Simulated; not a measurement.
**Single-point calculation of SnO2**

- system: SnO2 (6 atoms in the cell)
- method: DFT, PBE, plane waves, PAW, no spin polarisation

The structure derives from an entry of the Crystallography Open Database. Some settings of this run were made unusual or wrong on purpose.

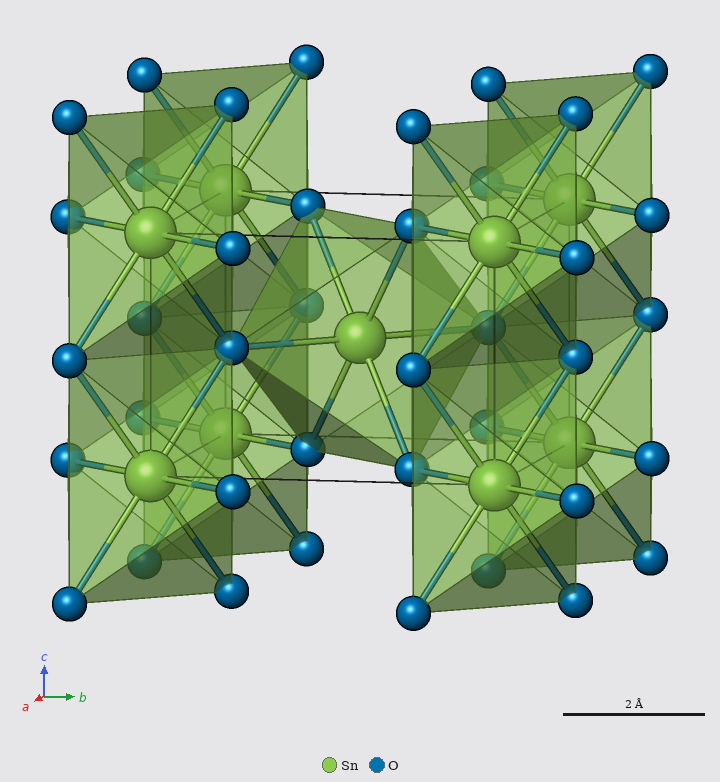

Figure 1. The structure (polyhedral view of the cell of the calculation, seen slightly off an axis; polyhedra are completed across the faces of the cell). An atom can appear more than once, as a periodic image.

What the run reported:

| quantity | value |
| --- | --- |
| outcome | converged |
| space group (tolerance 0.01 Å) | P4₂/mnm (136) |
| electrons treated | 52 |
| free energy | −14309.5345 eV |
| Fermi energy | 6.184 eV |
| gap on the k-point mesh | 0.22 eV |
| pressure | 13.90 GPa |
| largest force (length of the vector) | 0.545 eV/Å |
| hardware | 2 threads of AMD EPYC (Zen 3), 189 GiB of memory available, shared host |
| wall time | 1.1 s (CPU time 1.6 s) |
| peak memory | 0.3 GiB |

The input was spoiled on purpose: one k-point for a small cell (`kpoints.mp_grid.grid`). One point cannot sample the zone of a small cell. The run converged all the same; its numbers are those of the faulty input and shouldn't be used. The mesh needn't hold the band edges, so the true gap of this method can differ.

Input:
```yaml
crystal:
  lattice:
    - [5.0208131959, 0.0, 0.0]
    - [0.0, 5.0208131959, 0.0]
    - [0.0, 0.0, 3.4970302158]
  atoms:
    - { symbol: Sn, position: [0.0, 0.0, 0.0] }
    - { symbol: Sn, position: [0.5, 0.5, 0.5] }
    - { symbol: O, position: [0.3066050863, 0.3066050863, 0.0] }
    - { symbol: O, position: [0.1933949137, 0.8066050863, 0.5] }
    - { symbol: O, position: [0.6933949137, 0.6933949137, 0.0] }
    - { symbol: O, position: [0.8066050863, 0.1933949137, 0.5] }
basis:
  ecutwfc: 420
kpoints:
  mp_grid: { grid: [1, 1, 1] }
hamiltonian:
  xc: pbe
scf:
  occupations: { method: gaussian, width: 0.05 }
  max_iter: 60
output:
  forces: true
  eigenvalues: true
  stress: true
```

Launched with:
```bash
dft run input.yaml --threads 2 --pin off --max-ram 5120MiB --backend cpu --events-out ev --progress --plain --runs-dir out
```

Log:
```
Engine: dft, x86_64-unknown-linux-gnu
Pseudopotentials: kind: paw
Pseudopotential: Sn, paw, valence charge 14, recommended cutoff 420 eV (normal), Sn.paw
Pseudopotential: O, paw, valence charge 6, recommended cutoff 420 eV (normal), O.paw
Functional definition: PBE
  parameter kappa = 0.804
  parameter beta = 0.06672455060314922
  exchange = pbe_x(kappa = kappa, mu = beta*pi^2/3)
  correlation = pbe_c(beta = beta)
Crystal: 6 atoms, lattice volume = 88.155 Å³
Basis set: ecut = 420 eV, 1735 PW (Γ), exchange–correlation on 72×72×48 points (8 copies of the dense FFT grid, shifted against one another)
Bands: 32, of which v1, the nominal top of the filled ones, is band 26 counted from 1 (25 counted from 0)
Symmetry: 16 space group operations
Space group: P42/mnm (ITA 136), of the structure as read, at distance tolerance 4.5e-5 Å
k-points: 1
Non-local potential: Sn, projectors of the file, l = 0: 2, l = 1: 2, l = 2: 2, l = 3: 2
Non-local potential: O, projectors of the file, l = 0: 2, l = 1: 2, l = 2: 1
PAW form: soft (Blöchl's): semilocal exchange-correlation on the pseudo side does not see the compensation charge
PAW one-centre angular grid: Sn, 590 points (default); XC on 64 Gauss nodes
PAW one-centre angular grid: O, 110 points (default); XC on 64 Gauss nodes
Initial density: superposition of atomic densities (neutral atoms: chi_scale 0, normalization atom), corrected by the library's trained network
Initial wavefunctions: pseudopotential atomic-orbital guess
Functional: x = pbe(κ = 0.804, μ = 0.2195149727645171), c = pbe(β = 0.06672455060314922)
SCF iter   1: F=—  HF=-14310.198230 eV  |F-HF|=—  |Δ(HF+E_count)|=         —  Δρ=7.76e-2  dr2=1.59e0  ethr=1.77e-3  ⟨swp⟩=6.0  Hψ=150  notcnv=0
preconditioner: auto → Resta (q_TF=auto, 2.499 Å⁻¹)  ε∞=3.8  [insulator: Δε(μ)=0.576 eV  Ē_g=16.897 eV  σ=0.050 eV  W_gap=1.00  n_scr=18 (ndim 8)  ℏωp=28.5 eV  f_vac=0.058  D(μ)=0.00/eV (n_scr^D=0)  ε∞_Penn≈3.8]
SCF iter   2: F=—  HF=-14309.723423 eV  |F-HF|=—  |Δ(HF+E_count)|=   4.75e-1  Δρ=4.06e-2  dr2=4.78e-1  ethr=1.77e-3  ⟨swp⟩=2.0  Hψ=44  notcnv=0  defer=2
SCF iter   3: F=—  HF=-14309.537742 eV  |F-HF|=—  |Δ(HF+E_count)|=   1.86e-1  Δρ=4.39e-3  dr2=1.68e-2  ethr=9.20e-4  ⟨swp⟩=2.0  Hψ=50  notcnv=0
automatic band count: iteration 3 solves 30 bands in place of 32: the levels show a gap, and the empty bands left out lie too high to hold charge; the band table lists the bands solved (type scf.n_extra_bands for more)
SCF iter   4: F=—  HF=-14309.534435 eV  |F-HF|=—  |Δ(HF+E_count)|=   3.31e-3  Δρ=1.70e-3  dr2=2.49e-3  ethr=3.23e-5  ⟨swp⟩=2.0  Hψ=55  notcnv=0
SCF iter   5: F=—  HF=-14309.534651 eV  |F-HF|=—  |Δ(HF+E_count)|=   2.16e-4  Δρ=6.09e-4  dr2=2.86e-4  ethr=4.79e-6  ⟨swp⟩=2.0  Hψ=42  notcnv=0
SCF iter   6: F=—  HF=-14309.534657 eV  |F-HF|=—  |Δ(HF+E_count)|=   5.80e-6  Δρ=1.21e-4  dr2=1.43e-5  ethr=5.49e-7  ⟨swp⟩=2.0  Hψ=56  notcnv=0
SCF iter   7: F=—  HF=-14309.534462 eV  |F-HF|=—  |Δ(HF+E_count)|=   1.95e-4  Δρ=2.87e-5  dr2=7.37e-7  ethr=2.75e-8  ⟨swp⟩=2.0  Hψ=46  notcnv=0
SCF iter   8: F=-14309.534464 eV  HF=-14309.534464 eV  |F-HF|=2.79e-8  |Δ(HF+E_count)|=   1.72e-6  Δρ=3.67e-6  dr2=1.05e-8  ethr=1.92e-10  ⟨swp⟩=6.0  Hψ=137  notcnv=0
SCF 1 converged in 8 iterations: F = -14309.534464 eV  dr2 = 1.05e-8
  greatest PAW one-centre occupation: 0.995 electrons in one spin orbital (limit 2), on the Sn atom at site 1 (counted from 0), in its partial waves of l = 2
SCF converged after 8 iterations
Free energy (F): -14309.534464 eV
Harris-Foulkes:  -14309.534464 eV  (|F-HF|=2.79e-8)
Internal energy: -14309.534062 eV  (E = F + TS)
E sigma→0 (E₀):  -14309.534263 eV
Entropy (-TS):   -0.000401 eV (-0.067 meV/atom)
Fermi energy:    6.184035 eV
--- Per-component energies (eV) ---
  E_band       = -229.412053
  E_kinetic    = 1075.384698
  E_local      = -3256.060761  (includes V_loc(G=0)·N_el)
  E_nonlocal   = 130.958855
  E_hartree    = 1623.376558
  E_xc         = -1057.596283
  E_vxc        = -565.313356  (∫ρ·V_xc dr)
  E_paw        = -8909.779697  (= ΣΔE_a)
  E_vpaw       = -861.142766  (= ΣTr[D̂ρ^β])
  E_aug_tail   = 0.009274  (compensation charges beyond the density's cutoff)
  E_ewald      = -3915.826706
  E_smearing   = -0.000401  (= −TS)
  E_closure    = 0.000000  (closes the sum)
  Σ components = -14309.534464   (vs F -14309.534464, Δ=0.00e0)
--- Forces (eV/Å), atoms counted from 1 ---
  atom   1  Sn     0.00000000     0.00000000     0.00000000
  atom   2  Sn     0.00000000    -0.00000000     0.00000000
  atom   3  O     -0.38520901    -0.38520901     0.00000000
  atom   4  O      0.38520901    -0.38520901     0.00000000
  atom   5  O      0.38520901     0.38520901     0.00000000
  atom   6  O     -0.38520901     0.38520901     0.00000000
  max |Σ_I F_I| component: 5.55e-17 eV/Å
--- Stress (GPa, compression-positive) ---
       11.802010       0.000000       0.000000
        0.000000      11.802010       0.000000
        0.000000       0.000000      18.094781
  P = ⅓ Tr σ = 13.8996 GPa (138.996 kbar)
--- Band table (eV) ---
  k-point 0: bands = ["-13.4124", "-12.9886", "-12.9876", "-12.9229", "-12.9229", "-12.9014", "-12.8859", "-12.8622", "-12.7178", "-12.7178", "-10.9745", "-9.7078", "-9.7078", "-8.6811", "-0.4011", "3.5003", "3.5003", "3.5461", "4.0173", "4.9773", "5.2553", "5.7073", "5.7073", "5.9007", "5.9007", "6.0728", "6.2952", "11.1362", "12.0203", "12.0203"]
```
